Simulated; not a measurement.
## Two runs on PtSe2

System: PtSe2 (C2, 6 atoms in the cell).
Method of the first run: DFT PBE+D3(BJ), scalar-relativistic, plane waves, PAW, PAW set soft_1, no spin polarisation.

The structure derives from an entry of the Crystallography Open Database. Text and figures count atoms from 1; the logs count them from 0 in places.

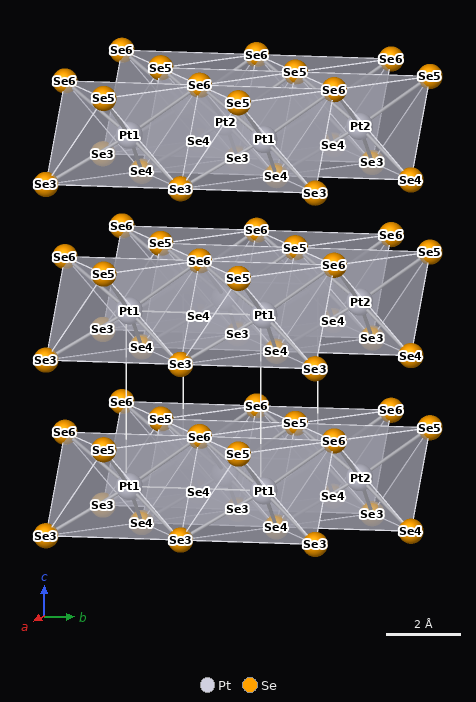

Fig. 1: The input geometry (polyhedral view of the cell of the calculation, set on other vectors, repeated 1 × 2 × 2, seen slightly off an axis; polyhedra are completed across the faces of the cell; atoms are numbered from 1 in the order of the input). An atom can appear more than once, as a periodic image.

### Input, the first run
```yaml
crystal:
  lattice:
    - [-3.7715031148, 0.0, 0.0]
    - [0.0, 0.0, -4.8219239346]
    - [0.0, -6.5324350157, 0.0]
  atoms:
    - { symbol: Pt, position: [0.0210371831, 0.0, 0.0] }
    - { symbol: Pt, position: [0.5210371831, 0.0, 0.5] }
    - { symbol: Se, position: [0.4740156651, 0.7344788903, 0.1666666667] }
    - { symbol: Se, position: [-0.0259843349, 0.7344788903, 0.6666666667] }
    - { symbol: Se, position: [-0.0259843349, 0.2655211097, 0.3333333333] }
    - { symbol: Se, position: [0.4740156651, 0.2655211097, 0.8333333333] }
basis:
  ecutwfc: 420
kpoints:
  mp_grid: { grid: [10, 8, 6] }
hamiltonian:
  xc: pbe
  pseudopotentials: { kind: paw, paw: { folder: soft_1 } }
  dispersion: d3bj
scf:
  occupations: { method: gaussian, width: 0.15 }
output:
  forces: true
  stress: true
  eigenvalues: true
```

Launched with:
```bash
dft run input.yaml --threads 2 --pin off --max-ram 4096MiB --backend cpu --events-out ev --progress --plain --runs-dir out
```

Hardware: 2 threads of Arm Neoverse N1, 98 GiB of memory available, shared host.

### Output, shortened to warnings, some set-up lines, iterations and results (the first run)
```
Basis set: ecut = 420 eV, 2325 PW (Γ), exchange–correlation on 54×72×90 points (8 copies of the dense FFT grid, shifted against one another)
Symmetry: 4 space group operations
k-points: 156 of 480 (time reversal used)
Initial density: superposition of atomic densities (chi_scale 0.1, normalization cell, long waves kept (reshape's long-wave potential 0.01 eV rms))
[...]
SCF iter   1: F=—  HF=-46930.727756 eV  |F-HF|=—  |Δ(HF+E_count)|=         —  Δρ=4.80e-2  dr2=1.35e0  ethr=3.10e-3  ⟨swp⟩=5.6  Hψ=30511  notcnv=0  defer=17
SCF iter   2: F=—  HF=-46930.534387 eV  |F-HF|=—  |Δ(HF+E_count)|=   1.93e-1  Δρ=2.68e-2  dr2=4.57e-1  ethr=1.35e-3  ⟨swp⟩=2.0  Hψ=11730  notcnv=0  defer=535
SCF iter   3: F=—  HF=-46930.446156 eV  |F-HF|=—  |Δ(HF+E_count)|=   8.82e-2  Δρ=3.45e-3  dr2=3.10e-2  ethr=4.57e-4  ⟨swp⟩=2.0  Hψ=12585  notcnv=0  defer=535
SCF iter   4: F=—  HF=-46930.445423 eV  |F-HF|=—  |Δ(HF+E_count)|=   7.32e-4  Δρ=1.22e-3  dr2=3.60e-3  ethr=3.10e-5  ⟨swp⟩=3.0  Hψ=15602  notcnv=0  defer=535
SCF iter   5: F=—  HF=-46930.444375 eV  |F-HF|=—  |Δ(HF+E_count)|=   1.05e-3  Δρ=6.46e-4  dr2=1.11e-3  ethr=3.60e-6  ⟨swp⟩=2.0  Hψ=15370  notcnv=0  defer=535
SCF iter   6: F=—  HF=-46930.444379 eV  |F-HF|=—  |Δ(HF+E_count)|=   3.86e-6  Δρ=2.73e-4  dr2=9.55e-5  ethr=1.11e-6  ⟨swp⟩=3.0  Hψ=17204  notcnv=0  defer=535
SCF iter   7: F=—  HF=-46930.444356 eV  |F-HF|=—  |Δ(HF+E_count)|=   2.36e-5  Δρ=6.92e-5  dr2=8.46e-6  ethr=9.55e-8  ⟨swp⟩=2.1  Hψ=16415  notcnv=0  defer=536
SCF iter   8: F=—  HF=-46930.444359 eV  |F-HF|=—  |Δ(HF+E_count)|=   3.45e-6  Δρ=2.59e-5  dr2=1.36e-6  ethr=8.46e-9  ⟨swp⟩=2.0  Hψ=12295  notcnv=0  defer=536
SCF iter   9: F=-46930.444360 eV  HF=-46930.444360 eV  |F-HF|=6.17e-8  |Δ(HF+E_count)|=   6.57e-7  Δρ=7.77e-6  dr2=8.00e-8  ethr=1.00e-10  ⟨swp⟩=8.7  Hψ=45433  notcnv=0
SCF 1 converged in 9 iterations: F = -46930.444360 eV  dr2 = 8.00e-8
SCF converged after 9 iterations
Free energy (F): -46930.444360 eV
Harris-Foulkes:  -46930.444360 eV  (|F-HF|=6.17e-8)
Internal energy: -46930.427041 eV  (E = F + TS)
E sigma→0 (E₀):  -46930.435700 eV
Entropy (-TS):   -0.017319 eV (-2.887 meV/atom)
Fermi energy:    13.278085 eV
--- Per-component energies (eV) ---
  E_band       = -1909.063720
  E_kinetic    = 1637.640898
  E_local      = -13811.446102  (includes V_loc(G=0)·N_el)
  E_nonlocal   = -1007.611976
  E_hartree    = 6784.913307
  E_xc         = -806.583839
  E_vxc        = -906.524207  (∫ρ·V_xc dr)
  E_paw        = -27489.539477  (= ΣΔE_a)
  E_vpaw       = -1390.950521  (= ΣTr[D̂ρ^β])
  E_aug_tail   = 0.000776  (compensation charges beyond the density's cutoff)
  E_ewald      = -12234.858901
  E_disp       = -2.941726  (pairwise vdW)
  E_smearing   = -0.017319  (= −TS)
  E_closure    = 0.000000  (closes the sum)
  Σ components = -46930.444360   (vs F -46930.444360, Δ=0.00e0)
--- Forces (eV/Å), atoms counted from 1 ---
  atom   1  Pt     2.57655657    -0.00000000     0.00000000
  atom   2  Pt     2.57655657    -0.00000000     0.00000000
  atom   3  Se    -1.28827760    -0.19814344     0.23398477
  atom   4  Se    -1.28827760    -0.19814344     0.23398477
  atom   5  Se    -1.28827760     0.19814344    -0.23398477
  atom   6  Se    -1.28827760     0.19814344    -0.23398477
  max |Σ_I F_I| component: 2.76e-6 eV/Å
--- Stress (GPa, compression-positive) ---
        2.658421      -0.000000       0.000000
       -0.000000       1.509467      -1.463623
        0.000000      -1.463624       1.785427
  P = ⅓ Tr σ = 1.9844 GPa (19.844 kbar)
```

The input of the second run differs as follows (lines with − go, lines with + come):
```diff
-  ecutwfc: 420
+  ecutwfc: "250 eV"
-  mp_grid: { grid: [10, 8, 6] }
+  mp_grid: { grid: [8, 6, 5] }
```

What does this change do to the results?

The free energy of the second run is 771.0 meV per atom higher, the joint effect of these numerical settings, which can't be told apart here. The pressure goes from 1.98 to 1.80 GPa. The SCF takes 7 iterations against 9. The irreducible k-points go from 156 to 80. The plane waves at Γ go from 2325 to 1069. On the same kind of shared host the second run took about 0.2 times as long.

### Output, shortened to warnings, some set-up lines, iterations and results (the second run)
```
Warning: basis.ecutwfc = 250 eV is below the records' recommended 420 eV, and the density's cutoff is lower with it unless basis.ecutrho_ratio is high enough to keep the records' density cutoff: compare with a run at a higher cutoff
Basis set: ecut = 250 eV, 1069 PW (Γ), exchange–correlation on 40×50×72 points (8 copies of the dense FFT grid, shifted against one another)
Symmetry: 4 space group operations
k-points: 80 of 240 (time reversal used)
Initial density: superposition of atomic densities (chi_scale 0.1, normalization cell, long waves kept (reshape's long-wave potential 0.01 eV rms))
[...]
SCF iter   1: F=—  HF=-46926.477064 eV  |F-HF|=—  |Δ(HF+E_count)|=         —  Δρ=5.36e-2  dr2=2.10e0  ethr=3.10e-3  ⟨swp⟩=5.3  Hψ=15024  notcnv=0  defer=19
SCF iter   2: F=—  HF=-46926.486714 eV  |F-HF|=—  |Δ(HF+E_count)|=   9.65e-3  Δρ=3.89e-2  dr2=2.11e0  ethr=2.10e-3  ⟨swp⟩=2.0  Hψ=10018  notcnv=0  defer=305
SCF iter   3: F=—  HF=-46925.821010 eV  |F-HF|=—  |Δ(HF+E_count)|=   6.66e-1  Δρ=4.80e-3  dr2=1.86e-2  ethr=2.10e-3  ⟨swp⟩=2.0  Hψ=8830  notcnv=0  defer=305
SCF iter   4: F=—  HF=-46925.819210 eV  |F-HF|=—  |Δ(HF+E_count)|=   1.80e-3  Δρ=8.25e-4  dr2=1.16e-3  ethr=1.86e-5  ⟨swp⟩=2.0  Hψ=7003  notcnv=0  defer=301
SCF iter   5: F=—  HF=-46925.818600 eV  |F-HF|=—  |Δ(HF+E_count)|=   6.10e-4  Δρ=1.47e-4  dr2=1.79e-5  ethr=1.16e-6  ⟨swp⟩=2.0  Hψ=7870  notcnv=0  defer=301
SCF iter   6: F=—  HF=-46925.818627 eV  |F-HF|=—  |Δ(HF+E_count)|=   2.64e-5  Δρ=4.83e-5  dr2=5.25e-6  ethr=1.79e-8  ⟨swp⟩=2.0  Hψ=6270  notcnv=0  defer=301
SCF iter   7: F=-46925.818627 eV  HF=-46925.818627 eV  |F-HF|=6.02e-8  |Δ(HF+E_count)|=   5.71e-8  Δρ=8.08e-6  dr2=7.82e-8  ethr=1.00e-10  ⟨swp⟩=8.3  Hψ=21250  notcnv=0
SCF 1 converged in 7 iterations: F = -46925.818627 eV  dr2 = 7.82e-8
SCF converged after 7 iterations
Free energy (F): -46925.818627 eV
Harris-Foulkes:  -46925.818627 eV  (|F-HF|=6.02e-8)
Internal energy: -46925.801875 eV  (E = F + TS)
E sigma→0 (E₀):  -46925.810251 eV
Entropy (-TS):   -0.016752 eV (-2.792 meV/atom)
Fermi energy:    13.224753 eV
--- Per-component energies (eV) ---
  E_band       = -1950.705545
  E_kinetic    = 1651.037871
  E_local      = -13812.337301  (includes V_loc(G=0)·N_el)
  E_nonlocal   = -982.258616
  E_hartree    = 6789.232065
  E_xc         = -809.563402
  E_vxc        = -910.332327  (∫ρ·V_xc dr)
  E_paw        = -27523.986376  (= ΣΔE_a)
  E_vpaw       = -1475.152153  (= ΣTr[D̂ρ^β])
  E_aug_tail   = -0.125488  (compensation charges beyond the density's cutoff)
  E_ewald      = -12234.858901
  E_disp       = -2.941726  (pairwise vdW)
  E_smearing   = -0.016752  (= −TS)
  E_closure    = -0.000000  (closes the sum)
  Σ components = -46925.818627   (vs F -46925.818627, Δ=0.00e0)
--- Forces (eV/Å), atoms counted from 1 ---
  atom   1  Pt     2.55990205    -0.00000000     0.00000000
  atom   2  Pt     2.55990205    -0.00000000     0.00000000
  atom   3  Se    -1.27995916    -0.23276032     0.16529490
  atom   4  Se    -1.27995916    -0.23276032     0.16529490
  atom   5  Se    -1.27995916     0.23276032    -0.16529490
  atom   6  Se    -1.27995916     0.23276032    -0.16529490
  max |Σ_I F_I| component: 3.26e-5 eV/Å
--- Stress (GPa, compression-positive) ---
        2.854470      -0.000000       0.000000
       -0.000000       1.286593      -1.580979
        0.000000      -1.580979       1.249301
  P = ⅓ Tr σ = 1.7968 GPa (17.968 kbar)
```

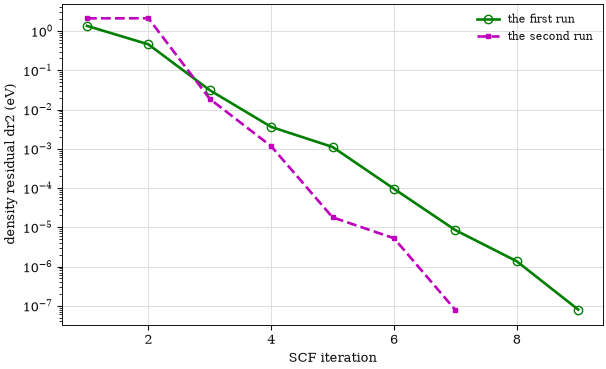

Fig. 2: Convergence of the two runs: density residual dr2 against the SCF iteration. The first run takes 9 iterations in all, and the second run takes 7.

### The two runs side by side

| quantity | the first run | the second run |
| --- | --- | --- |
| outcome | converged | converged |
| free energy per atom (eV) | −7821.7407 | −7820.9698 |
| energy per atom, smearing taken to zero (eV) | −7821.7393 | −7820.9684 |
| gap on the mesh (eV) | 0.00 | 0.00 |
| pressure (GPa) | 1.98 | 1.80 |
| largest force (eV/Å) | 2.577 | 2.560 |
| SCF iterations | 9 | 7 |
| irreducible k-points | 156 | 80 |
| plane waves at Γ | 2325 | 1069 |
| wall time (shared host) | 1.9 min | 22 s |

For both runs: Spin–orbit coupling is left out, which matters for Pt. For the second run: These settings are looser than, or depart from, a standard set-up, so the numbers are not reference values for this system. Warnings: the cutoff is below the recommended one.
